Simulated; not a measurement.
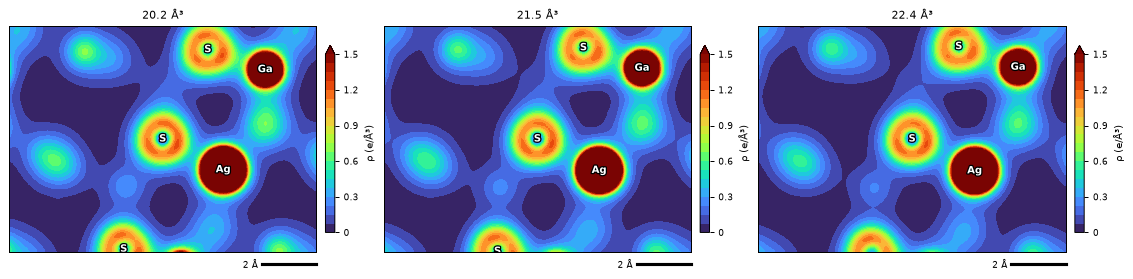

GaAgS2. The valence charge density (pseudo) of cells scaled evenly to different volumes (given per atom above each panel), on the (111) plane of each (indices in the axes of the cell below), at one length scale and on one colour scale.

A structure from a database of computed crystals, not necessarily the ambient phase.

Computed with Kohn-Sham DFT of a periodic cell, PBE, built-in PAW.

In a PAW calculation such maps are meaningful between the atoms, not at the nuclei.

The largest cell:

```yaml
crystal:
  lattice:
    - [4.11996, -4.12063, 0.00000]
    - [4.11996, 4.12063, 0.00000]
    - [-4.11264, 0.00000, 5.26562]
  atoms:
    - { symbol: Ag, position: [0.11817, 0.87225, 0.50604] }
    - { symbol: Ag, position: [0.87225, 0.11817, 0.00604] }
    - { symbol: Ga, position: [0.61873, 0.36928, 0.50627] }
    - { symbol: Ga, position: [0.36928, 0.61873, 0.00627] }
    - { symbol: S, position: [0.70398, 0.99457, 0.25486] }
    - { symbol: S, position: [0.49608, 0.28294, 0.75784] }
    - { symbol: S, position: [0.99457, 0.70398, 0.75486] }
    - { symbol: S, position: [0.28294, 0.49608, 0.25784] }
```

| volume (Å³/atom) | Ga–S contact in the plane (Å) | ρ at its midpoint (e/Å³) | pressure (GPa) | gap on the mesh (eV) | 
| --- | --- | --- | --- | --- |
| 20.20 | 2.241 | 0.646 | 7.3 | 1.33 | 
| 20.63 | 2.256 | ? | ? | ? | 
| 21.49 | 2.287 | 0.596 | 2.1 | 1.08 | 
| 22.35 | 2.317 | 0.575 | −0.5 | 0.93 | 

Estimate the missing row, and compare with the calculation.

Over the known rows ln ρ falls by 1.55 per Å of Ga–S distance (a least-squares line), which gives 0.630 e/Å³ at 2.256 Å; the calculation gives 0.629 e/Å³. For the pressure, a straight line in volume between the neighbouring rows gives 5.6 GPa; the calculation gives 5.4. For the gap on the mesh, a straight line in volume between the neighbouring rows gives 1.25 eV; the calculation gives 1.25.

Time and hardware: 4 timed runs behind this (PBE single point; inputs of 8 atoms) took 18 to 20 s of wall time each, on 4 threads of AMD EPYC 7R43 (Zen 3). Launch command: `dft run input.yaml --threads 4 --pin off --max-ram 10240MiB --backend cpu --events-out ev --progress --plain --runs-dir out`. The hosts were shared, and the program was a development build.
